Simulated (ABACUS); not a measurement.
# A series of single points on RuSi

System: RuSi (Pm-3m, 2 atoms in the cell).
Method: Kohn-Sham DFT of a periodic cell, PBEsol, PseudoDojo NC SR 0.4.1 PBEsol standard, no spin polarisation (ABACUS 3.10.1).

The 7 runs differ only in the geometry, by an even scaling of the cell at fixed fractional positions. The structure derives from a Materials Project entry.

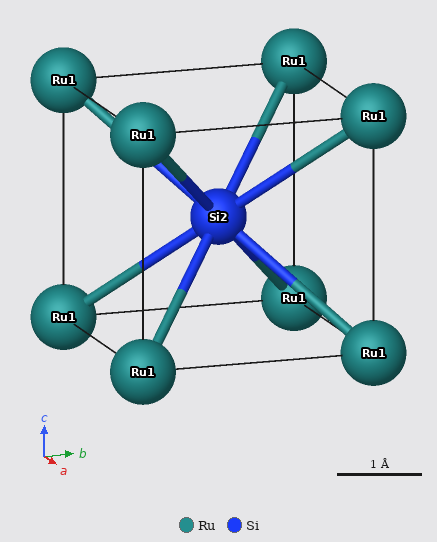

Figure 1. The structure of run 4 (ball-and-stick view of the cell of the calculation, seen slightly off an axis; atoms are numbered from 1 in the order of the input). An atom can appear more than once, as a periodic image.

### Input file of run 4
```
INPUT_PARAMETERS
suffix              SiRu
calculation         scf
basis_type          pw
pseudo_dir          ./
symmetry            1
dft_functional      pbesol
ecutwfc             84
pseudo_rcut         7
nspin               1
nbands              14
ks_solver           dav
smearing_method     fd
smearing_sigma      0.00367493
scf_thr             1e-08
scf_nmax            100
mixing_type         broyden
mixing_beta         0.7
cal_force           1
cal_stress          1
kpar                4
```

### File STRU of run 4
```
ATOMIC_SPECIES
Ru 101.0700 Ru.upf
Si 28.0850 Si.upf

LATTICE_CONSTANT
1.8897261246

LATTICE_VECTORS
2.9161240700 0.0000000000 0.0000000000
0.0000000000 2.9161240700 0.0000000000
0.0000000000 0.0000000000 2.9161240700

ATOMIC_POSITIONS
Direct

Ru
0.0
1
0.0000000000 0.0000000000 0.0000000000 1 1 1

Si
0.0
1
0.5000000000 0.5000000000 0.5000000000 1 1 1
```

### File KPT of run 4
```
K_POINTS
0
Gamma
9 9 9 0 0 0
```

Command:
```bash
OMP_NUM_THREADS=1 mpirun -np 4 abacus > log
```

Run 2 differs from it as follows:
```diff
-2.9161240700 0.0000000000 0.0000000000
-0.0000000000 2.9161240700 0.0000000000
-0.0000000000 0.0000000000 2.9161240700
+2.8767121567 0.0000000000 0.0000000000
+0.0000000000 2.8767121567 0.0000000000
+0.0000000000 0.0000000000 2.8767121567
```

### Results, with one run withheld

| run | volume per atom (Å³) | free energy per atom, from the lowest run given (meV) | pressure (GPa) |
| --- | --- | --- | --- |
| 1 | 11.655 | 36.73 | 18.01 |
| 2 | 11.903 | ? | ? |
| 3 | 12.151 | 2.48 | 4.54 |
| 4 | 12.399 | 0.00 | −1.29 |
| 5 | 12.647 | 6.00 | −6.42 |
| 6 | 12.895 | 19.61 | −11.12 |
| 7 | 13.143 | 40.01 | −15.20 |

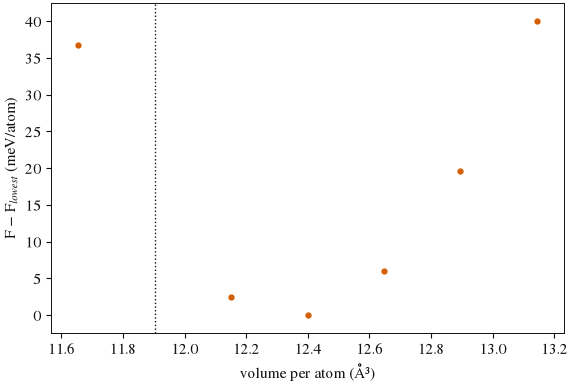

Figure 2. Free energy per atom of the runs given; the dotted line marks run 2.

What should run 2 give?

A cubic polynomial in V^(−2/3) (the Birch–Murnaghan form), fitted to the 6 runs given, misses them by at most 0.01 meV per atom. With x = V^(−2/3) − 0.18601 Å⁻², it reads F = 0.81812 − 1677.3 x + 6.8571e+05 x² + 6.5271e+05 x³ (meV per atom). At run 2 it gives 14.35 meV per atom, and the run itself gives 14.38. The slope of the fit gives a pressure −dF/dV of 10.94 GPa there, and the run prints 10.91 GPa. The fit has its minimum at 12.343 Å³ per atom, where V d²F/dV² gives 278 GPa: the bulk modulus at this level, since symmetry fixes the shape and the positions.

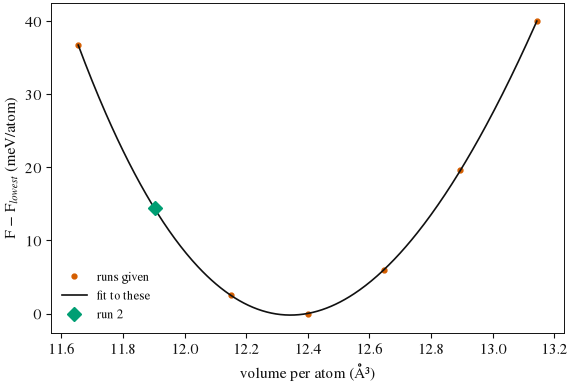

Figure 3. The fit and the withheld run.

### Some lines of the output (run 2)
```
[...]
                          Volume (Bohr^3) = 160.652
                             Volume (A^3) = 23.8061
 E_Fermi        1.5818007649         21.5215035032
 E_Fermi        1.4550313589         19.7967172499
 E_Fermi        1.5263669829         20.7672882062
 E_Fermi        1.5190120614         20.6672193661
 E_Fermi        1.5191740585         20.6694234490
 E_KS(sigma->0) -210.6141597641      -2865.5526522742
 E_Fermi        1.5191966523         20.6697308534
 final etot is -2865.5544616 eV
 EFERMI = 20.669730853 eV
 TOTAL-PRESSURE: 109.119732 KBAR
 !FINAL_ETOT_IS -2865.5544616087445320 eV
```

Timing: 7 timed runs behind this (PBEsol equation of state; inputs of 2 atoms) needed 5.5 to 10 s of wall time each (median 9.7 s), on 4 MPI ranks of AMD EPYC 7R43 (Zen 3). The hosts were shared, so the times are rough.
